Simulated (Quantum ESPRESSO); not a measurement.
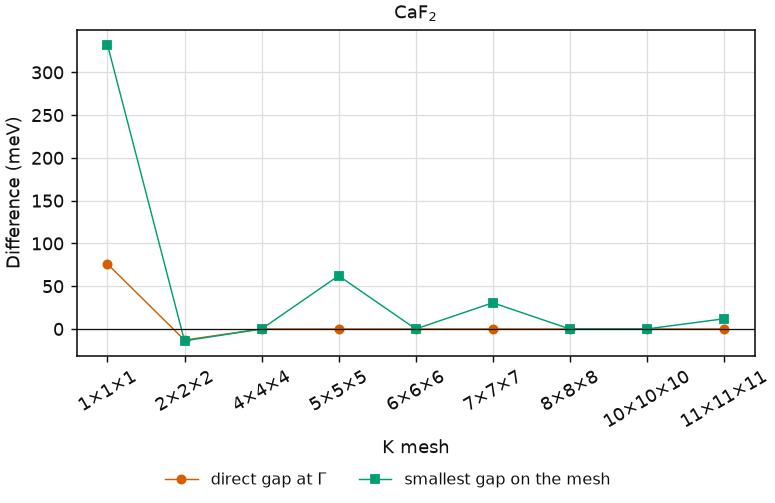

Gaps of fluorite-type CaF2, space group Fm-3m (No. 225), 3 atoms in the primitive cell (cubic a = 5.462 Å) as the k mesh is raised, all else fixed. The plot shows differences from the last run, and for the smallest gap from the finest mesh that holds both band edges. Method: PBEsol, PseudoDojo 0.4 SR PBEsol stringent, no spin polarisation, no spin-orbit coupling, 1143 eV cutoff, Fermi-Dirac smearing of 0.05 eV (Quantum ESPRESSO 7.5).

**How well are these gaps converged with the k mesh?**

The direct gap at Γ starts +76 meV from the last run and stays within 10 meV of it from 4×4×4 on. The smallest gap needs the band edges (X and Γ) on the mesh. The meshes that have them give 7.129 eV (2×2×2), 7.143 eV (4×4×4), 7.143 eV (6×6×6), 7.143 eV (8×8×8) and 7.143 eV (10×10×10), the last being the best value; the others give 7.475 eV (1×1×1), 7.205 eV (5×5×5), 7.173 eV (7×7×7) and 7.154 eV (11×11×11).

```csv
k mesh,direct gap at Γ (eV),smallest gap on the mesh (eV)
1×1×1,7.475,7.475
2×2×2,7.386,7.129
4×4×4,7.399,7.143
5×5×5,7.399,7.205
6×6×6,7.399,7.143
7×7×7,7.399,7.173
8×8×8,7.399,7.143
10×10×10,7.399,7.143
11×11×11,7.399,7.154
```

LDA, GGA and most meta-GGA functionals understate gaps.

Time and hardware: 9 timed runs behind this (PBEsol single point; inputs of 3 atoms) needed 2.3 to 67 s of wall time each (median 20 s), on one thread of Arm Neoverse V1. Launch command: `OMP_NUM_THREADS=1 pw.x -in pw.in > pw.out`. The hosts were shared with other jobs.
